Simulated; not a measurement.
Consider MgAl14N16 (cell with a defect).

Input file:

```
crystal:
  lattice:
    - [6.2604168406, 0.0, 0.0]
    - [-3.1302084203, -5.4216800222, 0.0]
    - [0.0, 0.0, -10.0360866433]
  atoms:
    - { symbol: Mg, position: [0.3333333333, 0.1666666667, 0.5003828871] }
    - { symbol: Al, position: [0.1666666667, 0.3333333333, 0.7503828871] }
    - { symbol: Al, position: [0.6666666667, 0.3333333333, 0.2503828871] }
    - { symbol: Al, position: [0.6666666667, 0.3333333333, 0.7503828871] }
    - { symbol: Al, position: [0.1666666667, 0.8333333333, 0.2503828871] }
    - { symbol: Al, position: [0.1666666667, 0.8333333333, 0.7503828871] }
    - { symbol: Al, position: [0.6666666667, 0.8333333333, 0.2503828871] }
    - { symbol: Al, position: [0.6666666667, 0.8333333333, 0.7503828871] }
    - { symbol: Al, position: [0.8333333333, 0.1666666667, 0.0003828871] }
    - { symbol: Al, position: [0.8333333333, 0.1666666667, 0.5003828871] }
    - { symbol: Al, position: [0.3333333333, 0.1666666667, 0.0003828871] }
    - { symbol: Al, position: [0.8333333333, 0.6666666667, 0.0003828871] }
    - { symbol: Al, position: [0.8333333333, 0.6666666667, 0.5003828871] }
    - { symbol: Al, position: [0.3333333333, 0.6666666667, 0.0003828871] }
    - { symbol: Al, position: [0.3333333333, 0.6666666667, 0.5003828871] }
    - { symbol: "N", position: [0.1666666667, 0.3333333333, 0.0596171129] }
    - { symbol: "N", position: [0.1666666667, 0.3333333333, 0.5596171129] }
    - { symbol: "N", position: [0.6666666667, 0.3333333333, 0.0596171129] }
    - { symbol: "N", position: [0.6666666667, 0.3333333333, 0.5596171129] }
    - { symbol: "N", position: [0.1666666667, 0.8333333333, 0.0596171129] }
    - { symbol: "N", position: [0.1666666667, 0.8333333333, 0.5596171129] }
    - { symbol: "N", position: [0.6666666667, 0.8333333333, 0.0596171129] }
    - { symbol: "N", position: [0.6666666667, 0.8333333333, 0.5596171129] }
    - { symbol: "N", position: [0.8333333333, 0.1666666667, 0.3096171129] }
    - { symbol: "N", position: [0.8333333333, 0.1666666667, 0.8096171129] }
    - { symbol: "N", position: [0.3333333333, 0.1666666667, 0.3096171129] }
    - { symbol: "N", position: [0.3333333333, 0.1666666667, 0.8096171129] }
    - { symbol: "N", position: [0.8333333333, 0.6666666667, 0.3096171129] }
    - { symbol: "N", position: [0.8333333333, 0.6666666667, 0.8096171129] }
    - { symbol: "N", position: [0.3333333333, 0.6666666667, 0.3096171129] }
    - { symbol: "N", position: [0.3333333333, 0.6666666667, 0.8096171129] }
basis:
  ecutwfc: 420
  xc_grid: 2
kpoints:
  mp_grid: { grid: [2, 2, 2], shift: [0.0, 0.0, 0.0] }
hamiltonian:
  xc: pbe
scf:
  occupations: { method: gaussian, width: 0.02 }
output:
  forces: true
  stress: false
  eigenvalues: true
  write_density: true
  write_potential: true
  elf: true
  volumetric_format: npy
relax:
  adjacent_minimum: "off"
  f_tol: 0.02
  max_steps: 60
```

Run with:

```sh
dft run input.yaml --threads 4 --pin off --max-ram 10240MiB --backend cpu --events-out ev --progress --plain --runs-dir out
```

The fields are those of the run's last geometry, not of the input's.

All numbers below come from DFT PBE, scalar-relativistic, plane waves, PAW.

**Predict the valence pseudo-density and electron localisation function between the atoms.**

Al–N (1.87 Å): ρ at the midpoint is about 0.71 e/Å³; the ELF peaks at about 0.90 in the valence shell of N, 0.7 Å from its nucleus, and is about 0.90 at the midpoint.
Mg–N (2.00 Å): the density is about 0.48 e/Å³ at the midpoint; the ELF peaks at about 0.85 in the valence shell of N, 0.7 Å from its nucleus, and is about 0.45 at the midpoint.
Al–N (1.90 Å): ρ is about 0.67 e/Å³ halfway; the ELF peaks at about 0.85 in the valence shell of N, 0.8 Å from its nucleus, and is about 0.85 at the midpoint.
Al–N (1.93 Å): ρ is about 0.63 e/Å³ halfway; the ELF peaks at about 0.85 in the valence shell of N, 0.8 Å from its nucleus, and is about 0.85 at the midpoint.

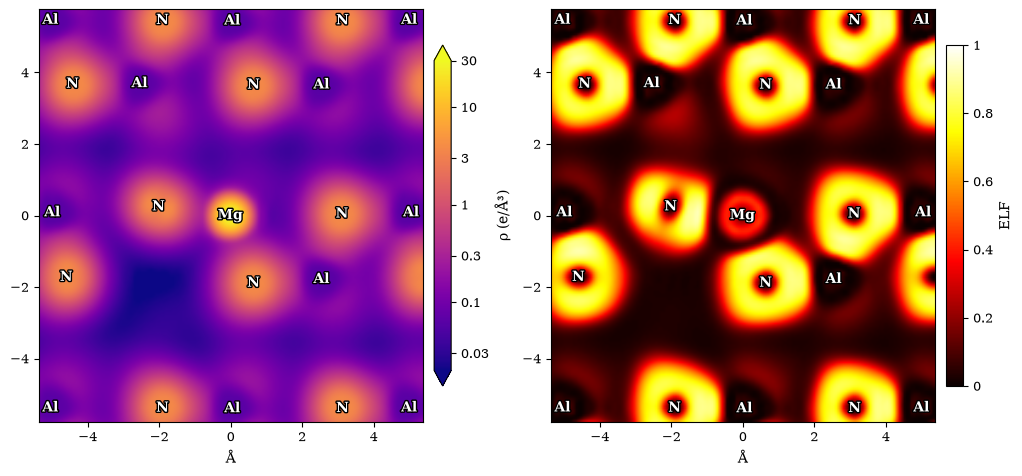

Computed valence pseudo-density and electron localisation function on the (110) plane of the calculation cell, in this order. 

The density is the valence pseudo-density of a PAW calculation; it isn't the true density close to the nuclei.

The PBE relaxation behind this (31 atoms in its input) took 43 s of wall time on 4 threads of virtual AMD Turin (Zen 5), with a peak memory of 1.1 GiB. The host was shared with other jobs. The program was a development build.
